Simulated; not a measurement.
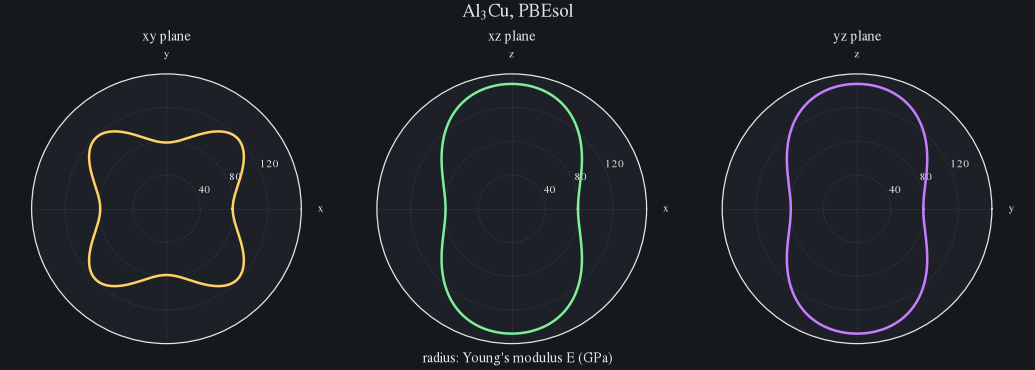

The plot gives the computed Young's modulus as a function of direction in the xy, xz and yz planes for Al₃Cu, space group P4/mmm (No. 123).

The given structure:
```xyz
4
Lattice="2.7860 0.0000 0.0000 0.0000 2.7860 0.0000 0.0000 0.0000 7.5698" Properties=species:S:1:pos:R:3 pbc="T T T"
Al    0.0000    0.0000    3.7849
Al    1.3930    1.3930    1.6759
Al    1.3930    1.3930    5.8939
Cu    0.0000    0.0000    0.0000
```

Calculation: elastic stress-strain coefficients at zero temperature from small strains of the given cell, Voigt order xx yy zz yz xz xy, Cartesian axes of the cell vectors; plane waves with PAW datasets, Γ-centred k mesh. Level: PBEsol, no spin polarisation.

wave cutoff 420 eV; k mesh 16×16×6; occupations Fermi–Dirac; smearing width 0.15 eV; ions clamped; strain amplitude 0.005.

This calculation gives: bulk modulus 103.2 GPa, shear modulus 44.1 GPa, least Young's modulus over all directions 78.5 GPa and largest 147.9 GPa.

Now the ions are relaxed in the strained cells instead of clamped. Predict the effect.

The bulk modulus falls from 103.2 to 99.2 GPa (−3.9 %), the shear modulus falls from 44.1 to 41.5 GPa (−5.9 %), the least Young's modulus over all directions hardly changes (78.5 and 78.1 GPa) and the largest hardly changes (147.9 and 147.5 GPa).

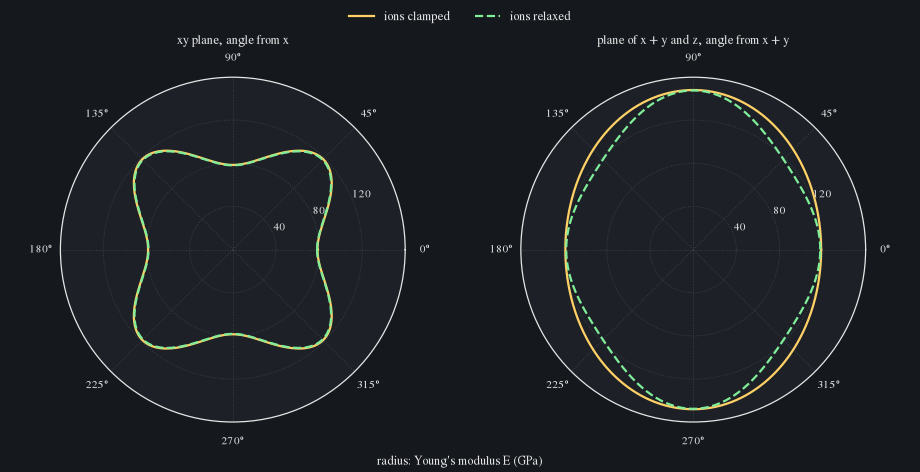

The two results together.

For both, limits of the calculation: metal sensitive to the k mesh.

Time and hardware: one of the runs behind this, the PBEsol elastic-constant run (4 atoms in its input), took 2.6 min (wall time) on one thread of Intel Xeon Platinum 8259CL (Skylake/Cascade Lake), with a peak memory of 0.75 GiB. Command: `dft run input.yaml --threads 1 --pin off --max-ram 3072MiB --backend cpu --events-out ev --progress --plain --runs-dir out`. The host was shared, so the time is rough. The program was a development build.
